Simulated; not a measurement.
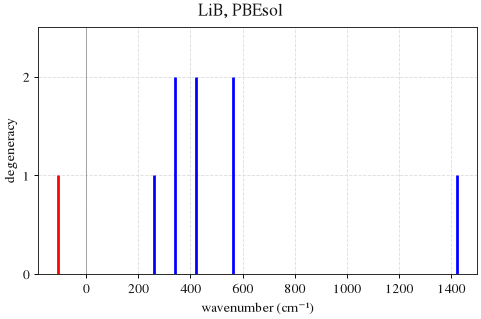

The plot gives the computed zone-centre optical phonon frequencies (the three acoustic modes are left out) for LiB, space group P6_3/mmc (No. 194). Imaginary frequencies are drawn as negative.

The given structure:
```cif
data_structure
_symmetry_space_group_name_H-M 'P 1'
_symmetry_Int_Tables_number 1
_cell_length_a 3.9527
_cell_length_b 3.9527
_cell_length_c 3.0990
_cell_angle_alpha 90.000
_cell_angle_beta 90.000
_cell_angle_gamma 120.000
_cell_volume 41.93
loop_
_atom_site_label
_atom_site_type_symbol
_atom_site_fract_x
_atom_site_fract_y
_atom_site_fract_z
_atom_site_occupancy
Li1 Li 0.33333 0.66667 0.25000 1
Li2 Li 0.66667 0.33333 0.75000 1
B1 B 0.00000 0.00000 0.25000 1
B2 B 0.00000 0.00000 0.75000 1
```

Method: harmonic phonon frequencies at the zone centre with atoms at rest in the given cell, without the long-range term of polar modes, the three translations left out, imaginary frequencies are negative; plane waves with PAW datasets, Γ-centred k mesh. Level: PBEsol, no spin polarisation.

- wave cutoff: 420 eV
- k mesh: 12×12×14
- occupations: Fermi–Dirac
- smearing width: 0.15 eV
- volume relative to the relaxed cell: 0.98
- phonon method: linear response

> Is the structure dynamically stable by these modes?

One mode is imaginary, the softest at 106.6i cm⁻¹, so the structure is dynamically unstable.

> Where does the highest mode lie?

The highest mode lies at 1423.8 cm⁻¹.

> List the optical modes with their degeneracies.

106.6i, 260.6, 339.3 (×2), 422.0 (×2), 563.0 (×2), 1423.8 cm⁻¹.

Note: metal sensitive to the k mesh.

The PBEsol phonon run behind this took 35 s of wall time on one thread of Intel Xeon Platinum 8488C (Sapphire Rapids), with a peak memory of 0.85 GiB. Command: `dft run input.yaml --threads 1 --pin off --max-ram 3072MiB --backend cpu --events-out ev --progress --plain --runs-dir out`. The host was shared, and the program was a development build.
